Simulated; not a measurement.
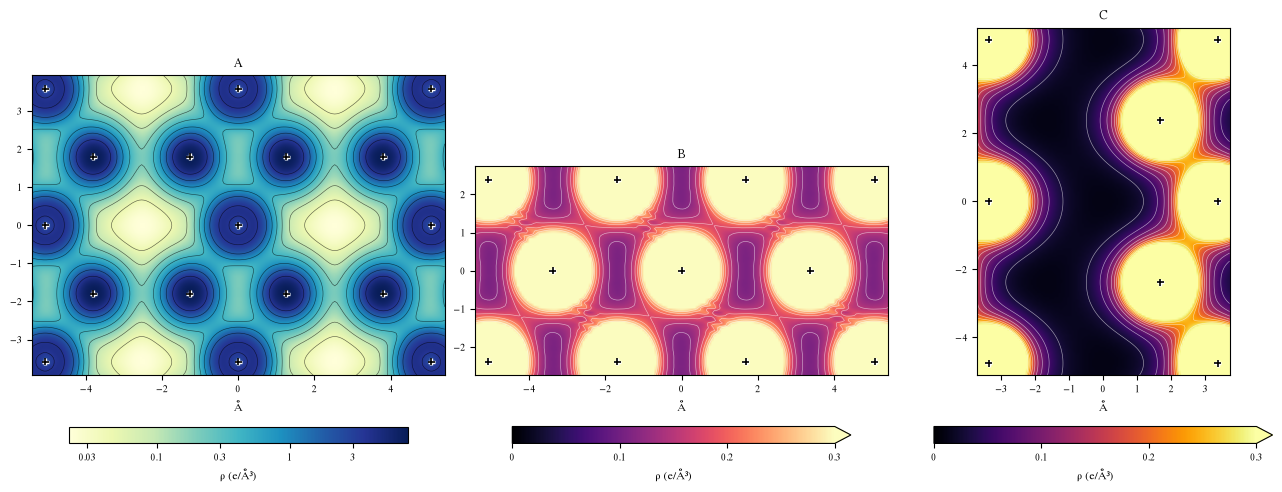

The valence pseudo-density of 3 systems, each on a plane through atoms (crosses mark nuclei in the plane).

The calculation used DFT, PBE, PAW with the program's default frozen-core files, scalar-relativistic.

System 1: Ga, the (11̄0) plane of the conventional cell. Space group Im-3m; computed without spin polarisation.

System 2: In, the (011) plane of the conventional cell. Space group Fd-3m.

System 3: ZrO$_{2}$, the (101) plane of the conventional cell. Space group Fm-3m; computed pressure about 7 GPa in this cell.

```
Zr O
1.0
     5.07000    0.00000    0.00000
     0.00000    5.07000    0.00000
     0.00000    0.00000    5.07000
Zr O
4 8
Direct
  0.00000 0.00000 0.00000
  0.50000 0.50000 0.00000
  0.50000 0.00000 0.50000
  0.00000 0.50000 0.50000
  0.25000 0.25000 0.25000
  0.75000 0.75000 0.25000
  0.75000 0.25000 0.75000
  0.25000 0.75000 0.75000
  0.75000 0.25000 0.25000
  0.25000 0.75000 0.25000
  0.25000 0.25000 0.75000
  0.75000 0.75000 0.75000
```

**Which map belongs to which system?**

Panel A is system 3, ZrO$_{2}$: the plane holds Zr and O. Zr–O (2.20 Å): the density is about 0.54 e/Å³ at the midpoint. Panel B is system 1, Ga: the plane holds Ga. Ga–Ga (2.92 Å): ρ is about 0.18 e/Å³ halfway. Panel C is system 2, In: the plane holds In. In–In (2.91 Å): ρ is about 0.25 e/Å³ halfway.

Timing: 3 timed runs behind this needed 1.1 to 20 s of wall time each, on one thread of Arm Neoverse V1 or Arm Neoverse V2. Launch command of the longest: `dft run input.yaml --threads 1 --pin off --max-ram 2048MiB --backend cpu --events-out ev --progress --plain --runs-dir out`. The hosts were shared, so the times are rough. The program was a development build.
